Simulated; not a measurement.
## ScAl$_{2}$: 8 runs along one coordinate

System: ScAl$_{2}$ (6 atoms in the cell).
Method: DFT r2SCAN, scalar-relativistic, plane waves, PAW, no spin polarisation.

The 8 runs differ only in the geometry, by a shift of atoms along one path in a fixed cell. The shift s is measured from run 5: Al6 moves along the Cartesian direction (0.41, 0.41, 0.82), and Al3, Al4 and Al5 with it in fixed proportion. The structure derives from a Materials Project entry.

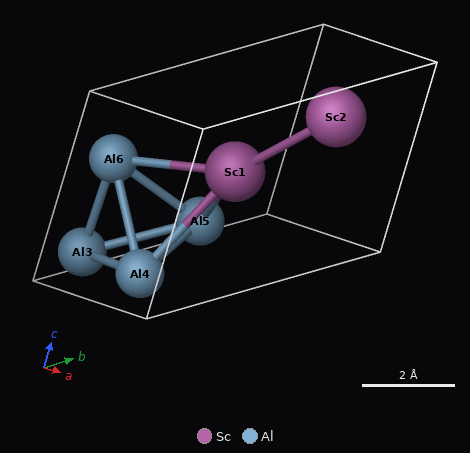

Figure 1. The structure of run 5 (ball-and-stick view of the cell of the calculation, seen slightly off an axis; atoms are numbered from 1 in the order of the input).

**Input of run 5**
```yaml
crystal:
  lattice:
    - [0.0, 3.7776526849, 3.7776526849]
    - [3.7776526849, 0.0, 3.7776526849]
    - [3.7776526849, 3.7776526849, 0.0]
  atoms:
    - { symbol: Sc, position: [0.5, 0.5, 0.5] }
    - { symbol: Sc, position: [0.75, 0.75, 0.75] }
    - { symbol: Al, position: [0.1201368814, 0.1201368814, 0.1347262372] }
    - { symbol: Al, position: [0.625, 0.125, 0.1201368814] }
    - { symbol: Al, position: [0.125, 0.625, 0.1201368814] }
    - { symbol: Al, position: [0.1298631186, 0.1298631186, 0.625] }
basis:
  ecutwfc: 500
kpoints:
  mp_grid: { grid: [12, 12, 12] }
hamiltonian:
  xc: r2scan
scf:
  occupations: { method: gaussian, width: 0.15 }
output:
  forces: true
  stress: true
  eigenvalues: true
```

Command:
```bash
dft run input.yaml --threads 2 --pin off --max-ram 5120MiB --backend cpu --events-out ev --progress --plain --runs-dir out
```

Lattice vectors (Å) and fractional positions of run 5:
```
   0.000000    3.777653    3.777653
   3.777653    0.000000    3.777653
   3.777653    3.777653    0.000000
Sc  0.500000  0.500000  0.500000
Sc  0.750000  0.750000  0.750000
Al  0.120137  0.120137  0.134726
Al  0.625000  0.125000  0.120137
Al  0.125000  0.625000  0.120137
Al  0.129863  0.129863  0.625000
```

Run 6 differs from it as follows:
```diff
-    - { symbol: Al, position: [0.1201368814, 0.1201368814, 0.1347262372] }
-    - { symbol: Al, position: [0.625, 0.125, 0.1201368814] }
-    - { symbol: Al, position: [0.125, 0.625, 0.1201368814] }
-    - { symbol: Al, position: [0.1298631186, 0.1298631186, 0.625] }
+    - { symbol: Al, position: [0.1168948023, 0.1168948023, 0.1412103954] }
+    - { symbol: Al, position: [0.625, 0.125, 0.1168948023] }
+    - { symbol: Al, position: [0.125, 0.625, 0.1168948023] }
+    - { symbol: Al, position: [0.1331051977, 0.1331051977, 0.625] }
```

**Results, with one run withheld**

```tsv
run	shift s of Al6 (Å)	free energy per atom, from the lowest run given (meV)	pressure (GPa)	force along the path (eV/Å)
1	−0.1650	9.69	0.19	0.991
2	−0.1050	2.30	0.09	0.491
3	−0.0300	0.00	0.06	−0.122
4	−0.0150	0.46	0.06	−0.245
5	0.0000	1.22	0.07	−0.368
6	0.0300	?	?	?
7	0.0450	5.37	0.13	−0.739
8	0.0600	7.37	0.16	−0.864
```

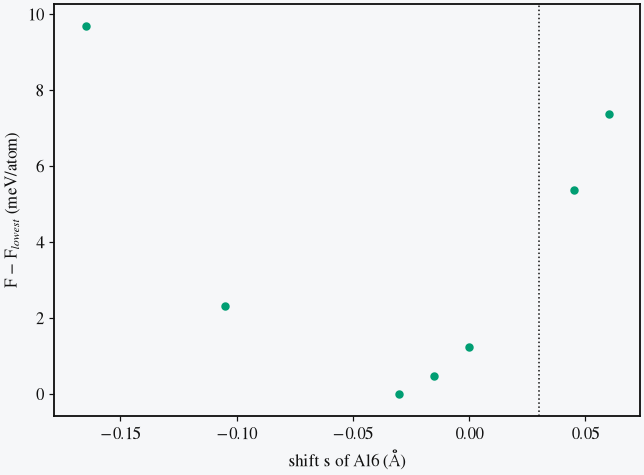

Figure 2. Free energy per atom of the runs given; the dotted line marks run 6.

What should run 6 give?

A cubic polynomial in the coordinate, fitted to the 7 runs given, misses them by at most 0.01 meV per atom. With x = s + 0.0300, it reads F = −0.0040632 + 20.502 x + 682.88 x² − 6.3867 x³ (meV per atom). At run 6 it gives 3.68 meV per atom, and the run itself gives 3.68. The slope of the fit gives a force −dF/ds of −0.614 eV/Å along the path (summed over the atoms that move), and the printed forces give −0.614 eV/Å. The fit has its minimum at s = −0.0450 Å.

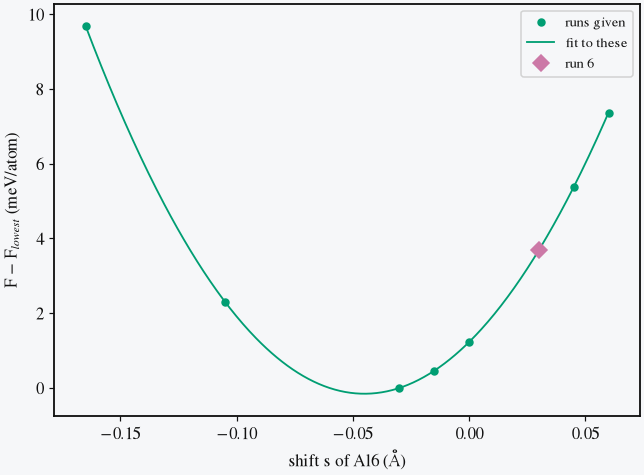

Figure 3. The fit and the withheld run.

**Output, shortened to warnings, some set-up lines, iterations and results (run 6)**
```
Basis set: ecut = 500 eV, 2733 PW (Γ), exchange–correlation on 160×160×160 points (64 copies of the dense FFT grid, shifted against one another)
Symmetry: 4 space group operations
k-points: 280 of 1728 (time reversal used)
Initial density: superposition of atomic densities (neutral atoms: chi_scale 0, normalization atom), corrected by the library's trained network
[...]
SCF iter   1: F=—  HF=-6445.994272 eV  |F-HF|=—  |Δ(HF+E_count)|=         —  Δρ=9.35e-3  dr2=1.36e-1  dr2_τ=3.09e-2  ethr=1.77e-3  ⟨swp⟩=5.9  Hψ=32898  notcnv=0
SCF iter   2: F=—  HF=-6446.047534 eV  |F-HF|=—  |Δ(HF+E_count)|=   5.33e-2  Δρ=3.01e-3  dr2=1.17e-2  dr2_τ=1.11e-3  ethr=4.01e-4  ⟨swp⟩=3.0  Hψ=14737  notcnv=0  defer=291
SCF iter   3: F=—  HF=-6446.046419 eV  |F-HF|=—  |Δ(HF+E_count)|=   1.12e-3  Δρ=1.21e-3  dr2=1.30e-3  dr2_τ=9.77e-5  ethr=3.45e-5  ⟨swp⟩=2.6  Hψ=9374  notcnv=0  defer=291
SCF iter   4: F=—  HF=-6446.046706 eV  |F-HF|=—  |Δ(HF+E_count)|=   2.88e-4  Δρ=2.77e-4  dr2=8.64e-5  dr2_τ=8.47e-7  ethr=3.81e-6  ⟨swp⟩=2.0  Hψ=10396  notcnv=0  defer=291
SCF iter   5: F=—  HF=-6446.046702 eV  |F-HF|=—  |Δ(HF+E_count)|=   4.57e-6  Δρ=3.63e-5  dr2=6.73e-7  dr2_τ=1.10e-7  ethr=2.54e-7  ⟨swp⟩=2.9  Hψ=10705  notcnv=0  defer=291
SCF iter   6: F=-6446.046703 eV  HF=-6446.046703 eV  |F-HF|=2.96e-8  |Δ(HF+E_count)|=   8.95e-7  Δρ=7.19e-6  dr2=8.31e-8  dr2_τ=1.24e-9  ethr=2.94e-10  ⟨swp⟩=9.5  Hψ=32036  …
SCF 1 converged in 6 iterations: F = -6446.046703 eV  dr2 = 8.31e-8
SCF converged after 6 iterations
Free energy (F): -6446.046703 eV
Harris-Foulkes:  -6446.046703 eV  (|F-HF|=2.96e-8)
Internal energy: -6446.009492 eV  (E = F + TS)
E sigma→0 (E₀):  -6446.028097 eV
Entropy (-TS):   -0.037211 eV (-6.202 meV/atom)
Fermi energy:    9.082918 eV
--- Per-component energies (eV) ---
  E_band       = -313.053920
  E_kinetic    = 617.651134
  E_local      = -1942.649152  (includes V_loc(G=0)·N_el)
  E_nonlocal   = 202.324623
  E_hartree    = 727.095632
  E_xc         = -349.567906
  E_vxc        = -410.294974  (∫ρ·V_xc dr)
  E_paw        = -3821.378894  (= ΣΔE_a)
  E_vpaw       = -257.467478  (= ΣTr[D̂ρ^β])
  E_aug_tail   = 0.000007  (compensation charges beyond the density's cutoff)
  E_vtau       = 23.200657  (kinetic-family band-sum trace: ∫τ·v_τ [+ j·A + Jᵃ·Aᵃ] dr)
  E_ewald      = -1878.767519
  E_core_change = -0.717416  (= ΣΔE_core)
  E_smearing   = -0.037211  (= −TS)
  E_closure    = 0.000000  (closes the sum)
  Σ components = -6446.046703   (vs F -6446.046703, Δ=0.00e0)
--- Forces (eV/Å), atoms counted from 1 ---
  atom   1  Sc     0.00012504     0.00012504     0.02340894
  atom   2  Sc     0.00012504     0.00012504    -0.02340894
  atom   3  Al    -0.09386140    -0.09386140     0.18868839
  atom   4  Al     0.09373605     0.09373605     0.00000000
  atom   5  Al     0.09373605     0.09373605    -0.00000000
  atom   6  Al    -0.09386140    -0.09386140    -0.18868839
  max |Σ_I F_I| component: 6.27e-7 eV/Å
--- Stress (GPa, compression-positive) ---
        0.092222      -0.023561      -0.000000
       -0.023561       0.092222       0.000000
       -0.000000       0.000000       0.136030
  P = ⅓ Tr σ = 0.1068 GPa (1.068 kbar)
```

Cost: 8 timed runs behind this (r2SCAN single point; inputs of 6 atoms) took 53 to 54 s of wall time each (median 53 s), on 2 threads of Arm Neoverse V2. The hosts were shared, and the program was a development build.
